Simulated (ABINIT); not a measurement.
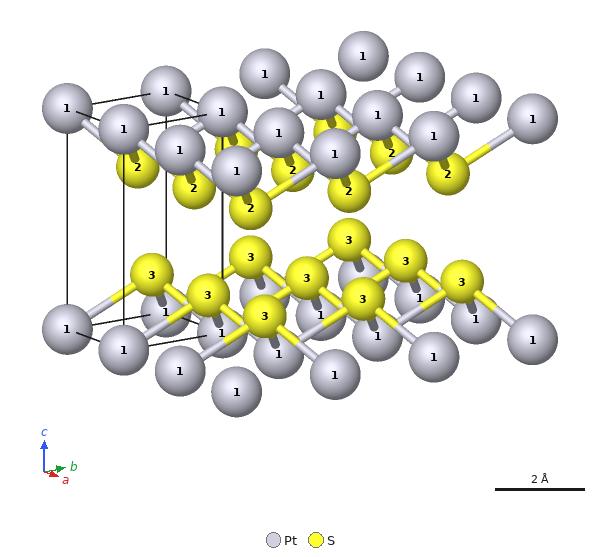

The input geometry (ball-and-stick view of the cell of the calculation, repeated 3 × 3 × 1, seen slightly off an axis; atoms are numbered from 1 in the order of the input). An atom can appear more than once, as a periodic image.

## Single-point calculation of PtS$_{2}$

- system: PtS$_{2}$ (P-3m1, 3 atoms in the cell)
- method: Kohn-Sham DFT of a periodic cell, PBE, PseudoDojo NC SR PBE v0.4.1 standard, no spin polarisation (ABINIT 10.8.3)

The structure derives from an entry of the Crystallography Open Database.

**What the program printed**
```
.Version 10.8.3 of ABINIT
 Symmetries : space group P-3 m 1 (#164); Bravais hP (primitive hexag.)
================================================================================
 Values of the parameters that define the memory need of the present run
     intxc =       0    ionmov =       0      iscf =       7    lmnmax =       8
     lnmax =       8     mgfft =      54  mpssoang =       4    mqgrid =    3001
     natom =       3  nloc_mem =       1    nspden =       1   nspinor =       1
    nsppol =       1      nsym =      12    n1xccc =    2501    ntypat =       2
    occopt =       3   xclevel =       2
       mpw =        3676          nfft =       69984          nkpt =          28
================================================================================
================================================================================

--------------------------------------------------------------------------------
------------- Echo of variables that govern the present computation ------------
--------------------------------------------------------------------------------
 -outvars: echo values of preprocessed input variables --------
            acell      1.0000000000E+00  1.0000000000E+00  1.0000000000E+00 Bohr
              amu      1.95080000E+02  3.20660000E+01
             ecut      3.50000000E+01 Hartree
           enunit           2
              ixc          11
         kptrlatt        7    0    0      0    7    0      0    0    4
          kptrlen      3.80878080E+01
            natom           3
            nband          19
            ngfft          36      36      54
             nkpt          28
            nstep         100
             nsym          12
           ntypat           2
           occopt           3
        prtebands           0
           prteig           0
           prtelf           1
           prtpot           1
         prtvclmb           1
           prtvha           1
            prtwf           0
            rprim      6.6956776048E+00  0.0000000000E+00  0.0000000000E+00
                      -3.3478388024E+00  5.7986269013E+00  0.0000000000E+00
                       0.0000000000E+00  0.0000000000E+00  9.5219519968E+00
          spgroup         164
           tolvrs      1.00000000E-10
           tsmear      1.83746611E-03 Hartree
            typat      1  2  2
           xangst      0.0000000000E+00  0.0000000000E+00  0.0000000000E+00
                       1.7715999988E+00  1.0228337362E+00  3.8949923974E+00
                      -6.5562370303E-17  2.0456674724E+00  1.1438075992E+00
            xcart      0.0000000000E+00  0.0000000000E+00  0.0000000000E+00
                       3.3478388024E+00  1.9328756338E+00  7.3604688935E+00
                      -1.2389492404E-16  3.8657512675E+00  2.1614831033E+00
             xred      0.0000000000E+00  0.0000000000E+00  0.0000000000E+00
                       6.6666666667E-01  3.3333333333E-01  7.7300000000E-01
                       3.3333333333E-01  6.6666666667E-01  2.2700000000E-01
            znucl       78.00000   16.00000

================================================================================

 chkinp: Checking input parameters for consistency.

================================================================================
== DATASET  1 ==================================================================

--- !DatasetInfo
iteration_state: {dtset: 1, }
dimensions: {natom: 3, nkpt: 28, mband: 19, nsppol: 1, nspinor: 1, nspden: 1, mpw: 3676, }
cutoff_energies: {ecut:  35.0, pawecutdg:  -1.0, }
electrons: {nelect:   3.00000000E+01, charge:   0.00000000E+00, occopt:   3.00000000E+00, tsmear:   1.83746611E-03, }
meta: {optdriver: 0, ionmov: 0, optcell: 0, iscf: 7, paral_kgb: 0, }
...

 Exchange-correlation functional for the present dataset will be:
  GGA: Perdew-Burke-Ernzerhof functional - ixc=11
  J.P.Perdew, K.Burke, M.Ernzerhof, PRL 77, 3865 (1996)

 Real(R)+Recip(G) space primitive vectors, cartesian coordinates (Bohr,Bohr^-1):
 R(1)=  6.6956776  0.0000000  0.0000000  G(1)=  0.1493501  0.0862273  0.0000000
 R(2)= -3.3478388  5.7986269  0.0000000  G(2)=  0.0000000  0.1724546  0.0000000
 R(3)=  0.0000000  0.0000000  9.5219520  G(3)=  0.0000000  0.0000000  0.1050205
 Unit cell volume ucvol=  3.6969680E+02 bohr^3
 Angles (23,13,12)=  9.00000000E+01  9.00000000E+01  1.20000000E+02 degrees

 getcut: wavevector=  0.0000  0.0000  0.0000  ngfft=  36  36  54
         ecut(hartree)=     35.000   => boxcut(ratio)=   2.01887

--- Pseudopotential description ------------------------------------------------
- pspini: atom type   1  psp file is ./Pt.upf
12 -101130 3 -1 1374                          pspcod,pspxc,lmax,lloc,mmax
     nproj     2     2     2     2

- pspini: atom type   2  psp file is ./S.upf
12 -101130 2 -1 1146                          pspcod,pspxc,lmax,lloc,mmax
     nproj     2     2     2     0

   1.33729513E+03                                ecore*ucvol(ha*bohr**3)
--------------------------------------------------------------------------------

================================================================================

--- !BeginCycle
iteration_state: {dtset: 1, }
solver: {iscf: 7, nstep: 100, nline: 4, wfoptalg: 0, }
tolerances: {tolvrs: 1.00E-10, }
...

     iter   Etot(hartree)      deltaE(h)  residm     vres2
 ETOT  1  -152.37406981271    -1.524E+02 1.280E-01 1.214E+03
 ETOT  2  -152.20927719880     1.648E-01 1.571E-02 2.760E+03
 ETOT  3  -152.69639943213    -4.871E-01 4.631E-03 1.077E+01
 ETOT  4  -152.69817473758    -1.775E-03 1.026E-03 7.695E-01
 ETOT  5  -152.69826508560    -9.035E-05 5.650E-04 3.002E-02
 ETOT  6  -152.69827035244    -5.267E-06 3.259E-04 1.871E-02
 ETOT  7  -152.69827241966    -2.067E-06 2.143E-04 1.490E-03
 ETOT  8  -152.69827264681    -2.271E-07 1.665E-04 9.362E-06
 ETOT  9  -152.69827264736    -5.467E-10 7.599E-05 6.569E-07
 ETOT 10  -152.69827264745    -8.706E-11 5.092E-05 2.421E-08
 ETOT 11  -152.69827264745    -1.307E-12 2.350E-05 1.255E-10
 ETOT 12  -152.69827264745    -4.093E-12 1.556E-05 3.864E-12

 At SCF step   12       vres2   =  3.86E-12 < tolvrs=  1.00E-10 =>converged.

 Compute ELF
--------------------------------------------------------------------------------

 Compute kinetic energy density

 Compute gradient of the electron density
 Electron Localization Function (ELF) [min:0;max:1]
)     Maximum=    9.5007E-01  at reduced coord.    0.6667    0.3333    0.6111
)     Minimum=    5.2634E-08  at reduced coord.    0.3333    0.6667    0.2222
   Integrated=    1.3461E+02

--------------------------------------------------------------------------------
 End of ELF section

 Cartesian components of stress tensor (hartree/bohr^3)
  sigma(1 1)= -3.75656888E-04  sigma(3 2)=  0.00000000E+00
  sigma(2 2)= -3.75656888E-04  sigma(3 1)=  0.00000000E+00
  sigma(3 3)= -3.21283692E-04  sigma(2 1)=  0.00000000E+00

--- !ResultsGS
iteration_state: {dtset: 1, }
comment   : Summary of ground state results
lattice_vectors:
- [  6.6956776,   0.0000000,   0.0000000, ]
- [ -3.3478388,   5.7986269,   0.0000000, ]
- [  0.0000000,   0.0000000,   9.5219520, ]
lattice_lengths: [   6.69568,    6.69568,    9.52195, ]
lattice_angles: [ 90.000,  90.000, 120.000, ] # degrees, (23, 13, 12)
lattice_volume:   3.6969680E+02
convergence: {deltae: -4.093E-12, res2:  3.864E-12, residm:  1.556E-05, diffor: null, }
etotal    :  -1.52698273E+02
entropy   :   0.00000000E+00
fermie    :   2.98919805E-01
cartesian_stress_tensor: # hartree/bohr^3
- [ -3.75656888E-04,   0.00000000E+00,   0.00000000E+00, ]
- [  0.00000000E+00,  -3.75656888E-04,   0.00000000E+00, ]
- [  0.00000000E+00,   0.00000000E+00,  -3.21283692E-04, ]
pressure_GPa:   1.0519E+01
xred      :
- [  0.0000E+00,   0.0000E+00,   0.0000E+00, Pt]
- [  6.6667E-01,   3.3333E-01,   7.7300E-01,  S]
- [  3.3333E-01,   6.6667E-01,   2.2700E-01,  S]
cartesian_forces: # hartree/bohr
- [ -6.70244642E-30,  -3.48269332E-29,  -0.00000000E+00, ]
- [  1.34048928E-29,  -2.32179555E-29,  -2.41555588E-02, ]
- [ -6.70244642E-30,   5.80448887E-29,   2.41555588E-02, ]
force_length_stats: {min:   3.54660128E-29, max:   2.41555588E-02, mean:   1.61037058E-02, }
...

 Integrated electronic density in atomic spheres:
 ------------------------------------------------
 Atom  Sphere_radius  Integrated_density
    1        2.00000         14.49017840
    2        2.00000          3.92477805
    3        2.00000          3.92477805
================================================================================

 ----iterations are completed or convergence reached----

 Mean square residual over all n,k,spin=   65.215E-09; max=  15.558E-06
 reduced coordinates (array xred) for    3 atoms
       0.000000000000      0.000000000000      0.000000000000
       0.666666666667      0.333333333333      0.773000000000
       0.333333333333      0.666666666667      0.227000000000
 rms dE/dt=  1.0843E-01; max dE/dt=  2.3001E-01; dE/dt below (all hartree)
    1       0.000000000000      0.000000000000      0.000000000000
    2      -0.000000000000      0.000000000000      0.230008071081
    3       0.000000000000     -0.000000000000     -0.230008071081

 cartesian coordinates (angstrom) at end:
    1      0.00000000000000     0.00000000000000     0.00000000000000
    2      1.77159999880500     1.02283373620511     3.89499239737218
    3     -0.00000000000000     2.04566747241022     1.14380759922831

 cartesian forces (hartree/bohr) at end:
    1     -0.00000000000000    -0.00000000000000    -0.00000000000000
    2      0.00000000000000    -0.00000000000000    -0.02415555877183
    3     -0.00000000000000     0.00000000000000     0.02415555877183
 frms,max,avg= 1.1387040E-02 2.4155559E-02   0.000E+00  0.000E+00  0.000E+00 h/b

 cartesian forces (eV/Angstrom) at end:
    1     -0.00000000000000    -0.00000000000000    -0.00000000000000
    2      0.00000000000000    -0.00000000000000    -1.24212877393579
    3     -0.00000000000000     0.00000000000000     1.24212877393579
 frms,max,avg= 5.8554512E-01 1.2421288E+00   0.000E+00  0.000E+00  0.000E+00 e/A
 length scales=  1.000000000000  1.000000000000  1.000000000000 bohr
              =  0.529177210544  0.529177210544  0.529177210544 angstroms
 Fermi (or HOMO) energy (hartree) =   0.29892   Average Vxc (hartree)=  -0.40225
 Eigenvalues (hartree) for nkpt=  28  k points:
 kpt#   1, nband= 19, wtk=  0.00510, kpt=  0.0000  0.0000  0.0000 (reduced coord)
  -3.37727   -1.69383   -1.69383   -1.68735   -0.28740   -0.16782    0.02598    0.02598
   0.03106    0.13880    0.13880    0.21943    0.24272    0.24272    0.28042    0.37522
   0.37522    0.46051    0.49655
      occupation numbers for kpt#   1
   2.00000    2.00000    2.00000    2.00000    2.00000    2.00000    2.00000    2.00000
   2.00000    2.00000    2.00000    2.00000    2.00000    2.00000    1.99992    0.00000
   0.00000    0.00000    0.00000
 prteigrs : prtvol=0 or 1, do not print more k-points.

 Fermi (or HOMO) energy (eV) =   8.13402   Average Vxc (eV)= -10.94585
 Eigenvalues (   eV  ) for nkpt=  28  k points:
 kpt#   1, nband= 19, wtk=  0.00510, kpt=  0.0000  0.0000  0.0000 (reduced coord)
 -91.90006  -46.09159  -46.09159  -45.91518   -7.82048   -4.56673    0.70704    0.70704
   0.84530    3.77684    3.77684    5.97097    6.60463    6.60463    7.63053   10.21026
  10.21026   12.53118   13.51179
 prteigrs : prtvol=0 or 1, do not print more k-points.

--- !EnergyTerms
iteration_state     : {dtset: 1, }
comment             : Components of total free energy in Hartree
kinetic             :  4.50543725980290E+01
hartree             :  4.46900915417474E+01
xc                  : -3.01661937520401E+01
Ewald energy        : -8.93083635253723E+01
psp_core            :  3.61727540655357E+00
local_psp           : -1.37620465182893E+02
non_local_psp       :  1.10350110349598E+01
internal            : -1.52698271879015E+02
'-kT*entropy'       : -7.68436127005613E-07
total_energy        : -1.52698272647451E+02
total_energy_eV     : -4.15513167610392E+03
band_energy         : -1.53305711748048E+01
...

 Cartesian components of stress tensor (hartree/bohr^3)
  sigma(1 1)= -3.75656888E-04  sigma(3 2)=  0.00000000E+00
  sigma(2 2)= -3.75656888E-04  sigma(3 1)=  0.00000000E+00
  sigma(3 3)= -3.21283692E-04  sigma(2 1)=  0.00000000E+00

-Cartesian components of stress tensor (GPa)         [Pressure=  1.0519E+01 GPa]
- sigma(1 1)= -1.10522072E+01  sigma(3 2)=  0.00000000E+00
- sigma(2 2)= -1.10522072E+01  sigma(3 1)=  0.00000000E+00
- sigma(3 3)= -9.45249257E+00  sigma(2 1)=  0.00000000E+00

== END DATASET(S) ==============================================================
================================================================================

 -outvars: echo values of variables after computation  --------
            acell      1.0000000000E+00  1.0000000000E+00  1.0000000000E+00 Bohr
           etotal     -1.5269827265E+02
            fcart     -6.7024464191E-30 -3.4826933199E-29 -0.0000000000E+00
                       1.3404892838E-29 -2.3217955466E-29 -2.4155558772E-02
                      -6.7024464191E-30  5.8044888665E-29  2.4155558772E-02
            rprim      6.6956776048E+00  0.0000000000E+00  0.0000000000E+00
                      -3.3478388024E+00  5.7986269013E+00  0.0000000000E+00
                       0.0000000000E+00  0.0000000000E+00  9.5219519968E+00
           strten     -3.7565688805E-04 -3.7565688802E-04 -3.2128369203E-04
                       0.0000000000E+00  0.0000000000E+00  0.0000000000E+00
           xangst      0.0000000000E+00  0.0000000000E+00  0.0000000000E+00
                       1.7715999988E+00  1.0228337362E+00  3.8949923974E+00
                      -6.5562370303E-17  2.0456674724E+00  1.1438075992E+00
             xred      0.0000000000E+00  0.0000000000E+00  0.0000000000E+00
                       6.6666666667E-01  3.3333333333E-01  7.7300000000E-01
                       3.3333333333E-01  6.6666666667E-01  2.2700000000E-01
 Calculation completed.
```

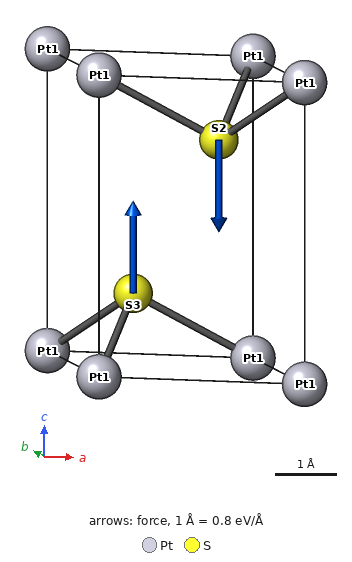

Forces on the atoms as blue arrows (ball-and-stick view of the cell of the calculation, seen slightly off an axis; atoms are numbered from 1 in the order of the input). The largest act on S2, S3 (1.24 eV/Å). The geometry is not a stationary point of this energy.

This output came from the following input.

**Input file**
```
# Pseudopotentials
pp_dirpath "./"
pseudos "Pt.upf, S.upf"

# Structure
acell 3*1.0
rprim
     6.6956776048     0.0000000000     0.0000000000
    -3.3478388024     5.7986269013     0.0000000000
     0.0000000000     0.0000000000     9.5219519968
ntypat 2
znucl 78 16
natom 3
typat 1 2 2
xred
     0.0000000000     0.0000000000     0.0000000000
     0.6666666667     0.3333333333     0.7730000000
     0.3333333333     0.6666666667     0.2270000000

# Plane-wave basis
ecut 35.0

# k points
kptopt 1
ngkpt 7 7 4
nshiftk 1
shiftk 0.0 0.0 0.0

# Exchange and correlation
ixc 11

# Bands and occupations
nband 19
occopt 3
tsmear 0.05 eV

# SCF cycle
nstep 100
tolvrs 1.0e-10

# Output
iomode 3
prtwf 0
prteig 0
prtebands 0
enunit 2
prtden 1
prtvha 1
prtvclmb 1
prtpot 1
prtelf 1
```

Launch command:
```bash
abinit run.abi > log 2>&1
```

**Results in brief**

```tsv
quantity	value
outcome	converged
space group (tolerance 0.01 Å)	P-3m1 (164)
electrons treated	30
free energy	−4155.1317 eV
Fermi energy	8.134 eV
gap on the k-point mesh	0.83 eV
pressure	10.52 GPa
largest force (length of the vector)	1.242 eV/Å
hardware	1 thread of Arm Neoverse V1, 112 GiB of memory available, shared host
wall time	94 s
peak memory	0.1 GiB
```

**Remarks**

Points of doubt noted for this run: cutoff too low for stress. Spin–orbit coupling is left out, which matters for Pt. The cell is under a pressure of 10.5 GPa at this level, so it is not at its volume of zero pressure.
